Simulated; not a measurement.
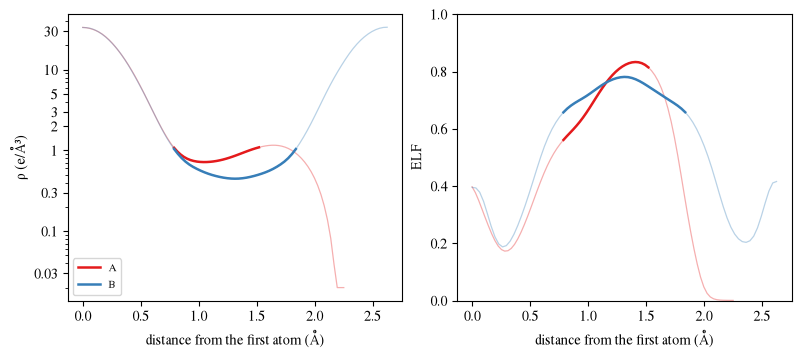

The picture shows: AsS. Valence electron density and ELF along straight lines between neighbouring atoms. Thin, pale parts lie inside the atomic spheres.

Space group P2₁/c; a structure from a database of computed crystals, not necessarily the ambient phase; started from the database_14 prototype, which need not be the ambient phase.

Level of theory: DFT PBE, scalar-relativistic, plane waves, PAW.

Core electrons are frozen (PAW), and the valence fields are smoothed inside the atomic spheres.

```yaml
crystal:
  lattice:
    - [7.14116, 0.00000, -0.06397]
    - [0.00000, 14.90751, 0.00000]
    - [-4.30200, 0.00000, 9.48896]
  atoms:
    - { symbol: As, position: [0.64957, 0.99012, 0.86666] }
    - { symbol: As, position: [0.35043, 0.49012, 0.63334] }
    - { symbol: As, position: [0.35043, 0.00988, 0.13334] }
    - { symbol: As, position: [0.64957, 0.50988, 0.36666] }
    - { symbol: As, position: [0.46086, 0.13823, 0.57729] }
    - { symbol: As, position: [0.53914, 0.63823, 0.92271] }
    - { symbol: As, position: [0.53914, 0.86177, 0.42271] }
    - { symbol: As, position: [0.46086, 0.36177, 0.07729] }
    - { symbol: As, position: [0.86440, 0.12300, 0.68478] }
    - { symbol: As, position: [0.13560, 0.62300, 0.81522] }
    - { symbol: As, position: [0.13560, 0.87700, 0.31522] }
    - { symbol: As, position: [0.86440, 0.37700, 0.18478] }
    - { symbol: As, position: [0.68735, 0.15939, 0.94627] }
    - { symbol: As, position: [0.31265, 0.65939, 0.55373] }
    - { symbol: As, position: [0.31265, 0.84061, 0.05373] }
    - { symbol: As, position: [0.68735, 0.34061, 0.44627] }
    - { symbol: S, position: [0.38494, 0.00593, 0.65103] }
    - { symbol: S, position: [0.61506, 0.50593, 0.84897] }
    - { symbol: S, position: [0.61506, 0.99407, 0.34897] }
    - { symbol: S, position: [0.38494, 0.49407, 0.15103] }
    - { symbol: S, position: [0.89610, 0.98582, 0.78485] }
    - { symbol: S, position: [0.10390, 0.48582, 0.71515] }
    - { symbol: S, position: [0.10390, 0.01418, 0.21515] }
    - { symbol: S, position: [0.89610, 0.51418, 0.28485] }
    - { symbol: S, position: [0.43366, 0.21882, 0.75227] }
    - { symbol: S, position: [0.56634, 0.71882, 0.74773] }
    - { symbol: S, position: [0.56634, 0.78118, 0.24773] }
    - { symbol: S, position: [0.43366, 0.28118, 0.25227] }
    - { symbol: S, position: [0.94578, 0.19942, 0.88806] }
    - { symbol: S, position: [0.05422, 0.69942, 0.61194] }
    - { symbol: S, position: [0.05422, 0.80058, 0.11194] }
    - { symbol: S, position: [0.94578, 0.30058, 0.38806] }
```

### Which curve belongs to which contact (As–As and As–S)? The first atom named is at distance zero.

Curve A: As–S (2.25 Å): the density is about 0.73 e/Å³ at the midpoint; the ELF peaks at about 0.85 between the atoms, as expected for localised, covalent bonding. Curve B: As–As (2.63 Å): ρ is about 0.45 e/Å³ halfway; the ELF peaks at about 0.80 between the atoms: a shared electron pair.

Cost: the PBE cell relaxation behind this (32 atoms in its input) took 3 min (wall time) on 4 threads of Intel Xeon Platinum 8259CL (Skylake/Cascade Lake), with a peak memory of 5.5 GiB. The command was `dft run input.yaml --threads 4 --pin off --max-ram 10240MiB --backend cpu --events-out ev --progress --plain --runs-dir out`. The host was shared with other jobs. The program was a development build.
